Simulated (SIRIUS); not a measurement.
**Energy of NbB₂ along an even scaling of the cell**

System: NbB₂ (P6/mmm, 3 atoms in the cell).
Method: Kohn-Sham DFT of a periodic cell, PBEsol, dojo-sr-pbesol-0.4.1-standard, no spin polarisation (SIRIUS 7.12.0).

The 7 runs differ only in the geometry, by an even scaling of the cell at fixed fractional positions. The structure derives from an entry of the Crystallography Open Database.

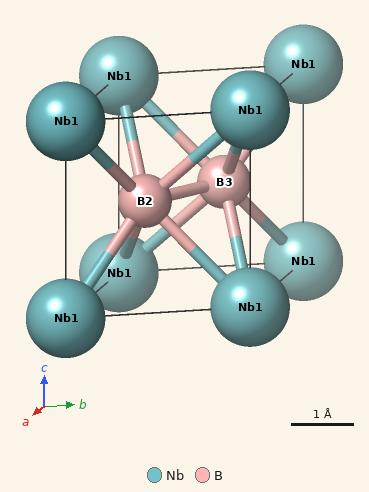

Figure 1. The structure of run 4 (ball-and-stick view of the cell of the calculation, seen slightly off an axis; atoms are numbered from 1 in the order of the input).

## Input of run 4
```
{
  "control": {
    "processing_unit": "cpu",
    "verbosity": 2,
    "num_bands_to_print": 17,
    "print_forces": true,
    "print_stress": true
  },
  "parameters": {
    "electronic_structure_method": "pseudopotential",
    "xc_functionals": ["XC_GGA_X_PBE_SOL", "XC_GGA_C_PBE_SOL"],
    "gk_cutoff": 9.1,
    "pw_cutoff": 18.2,
    "ngridk": [10, 10, 8],
    "shiftk": [0, 0, 0],
    "smearing": "fermi_dirac",
    "smearing_width": 0.0018374661,
    "num_bands": 17,
    "num_mag_dims": 0,
    "num_dft_iter": 100,
    "energy_tol": 1e-08,
    "density_tol": 1e-06
  },
  "iterative_solver": {
    "type": "davidson",
    "min_tolerance": 1e-10
  },
  "mixer": {
    "type": "anderson",
    "beta": 0.7,
    "max_history": 8
  },
  "settings": {
    "tol_ne": 1e-10,
    "pseudo_grid_cutoff": 6.5
  },
  "unit_cell": {
    "lattice_vectors": [
      [5.831694820595, 0.0, 0.0],
      [-2.915847410298, 5.050395861794, 0.0],
      [0.0, 0.0, 6.247434568013]
    ],
    "atom_coordinate_units": "lattice",
    "atom_types": ["Nb", "B"],
    "atom_files": {
      "B": "B.json",
      "Nb": "Nb.json"
    },
    "atoms": {
      "Nb": [
        [0.0, 0.0, 0.0]
      ],
      "B": [
        [0.6666666667, 0.3333333333, 0.5],
        [0.3333333333, 0.6666666667, 0.5]
      ]
    }
  }
}
```

Command:
```bash
upf_to_json B.upf
upf_to_json Nb.upf
OMP_NUM_THREADS=1 sirius.scf --input=sirius.json --output=out.json --task=0
```

Run 6 differs from it as follows:
```diff
-      [5.831694820595, 0.0, 0.0],
-      [-2.915847410298, 5.050395861794, 0.0],
-      [0.0, 0.0, 6.247434568013]
+      [5.908436447716, 0.0, 0.0],
+      [-2.954218223858, 5.116856060335, 0.0],
+      [0.0, 0.0, 6.329647082278]
```

## Results, with one run withheld

| run | volume per atom (Å³) | free energy per atom, from the lowest run given (meV) | pressure (GPa) |
| --- | --- | --- | --- |
| 1 | 8.543 | 38.01 | 22.35 |
| 2 | 8.725 | 17.14 | 14.51 |
| 3 | 8.907 | 4.74 | 7.41 |
| 4 | 9.089 | 0.00 | 0.98 |
| 5 | 9.271 | 2.21 | −4.84 |
| 6 | 9.452 | ? | ? |
| 7 | 9.634 | 24.88 | −14.88 |

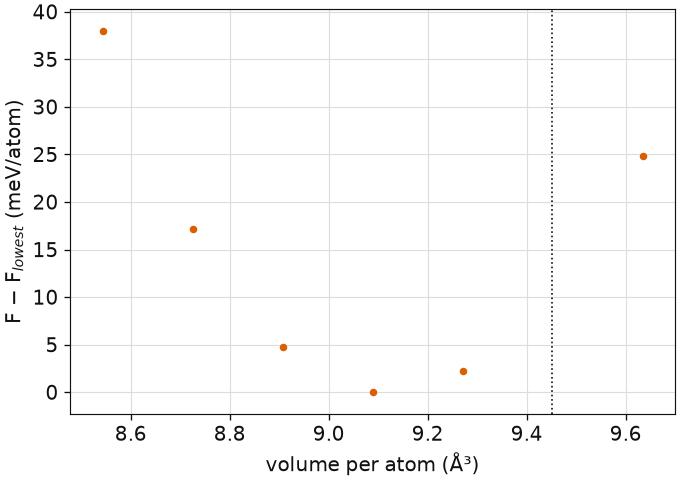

Figure 2. Free energy per atom of the runs given; the dotted line marks run 6.

What should run 6 give?

A cubic polynomial in V^(−2/3) (the Birch–Murnaghan form), fitted to the 6 runs given, misses them by under 0.01 meV per atom. With x = V^(−2/3) − 0.23084 Å⁻², it reads F = 1.0172 + 1279.6 x + 3.6728e+05 x² − 88566 x³ (meV per atom). At run 6 it gives 10.67 meV per atom, and the run itself gives 10.70. The slope of the fit gives a pressure −dF/dV of −10.07 GPa there, and the run prints −10.11 GPa. The fit has its minimum at 9.119 Å³ per atom, where V d²F/dV² gives 301 GPa. Cell shape and fractional positions are held, so this is the stiffness under even scaling; the relaxed bulk modulus wasn't computed.

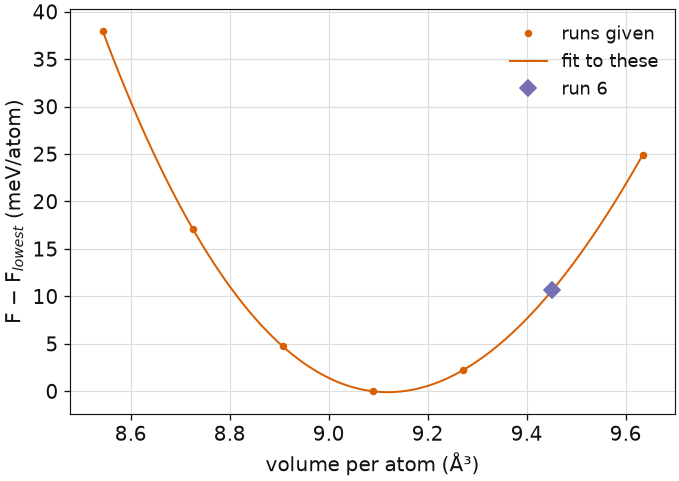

Figure 3. The fit and the withheld run.

## Some lines of the output (run 6)
```
[...]
[find] Efermi                         :       0.66100415
[find] Total energy                   :     -68.21038088 (Ha),    -136.42076176 (Ry)
[find] Free energy (E-TS)             :     -68.21076101 (Ha),    -136.42152202 (Ry)
[find] Efermi                         :       0.66100366
[find] Total energy                   :     -68.21038089 (Ha),    -136.42076179 (Ry)
[find] Free energy (E-TS)             :     -68.21076104 (Ha),    -136.42152207 (Ry)
[find] Efermi                         :       0.66100165
[find] Total energy                   :     -68.21038089 (Ha),    -136.42076178 (Ry)
[find] Free energy (E-TS)             :     -68.21076105 (Ha),    -136.42152209 (Ry)
[find] Efermi                         :       0.66100149
[find] Free energy (E-TS)             :     -68.21076105 (Ha),    -136.42152210 (Ry)
[find] Efermi                         :       0.66100157
[find] Efermi                         :       0.66100146
[find] Efermi                         :       0.66100142
```

Timing: 7 timed runs behind this (PBEsol single point; inputs of 3 atoms) took 37 to 64 s of wall time each (median 44 s), on one thread of Intel Xeon Platinum 8488C (Sapphire Rapids). The hosts were shared, so the times are rough.
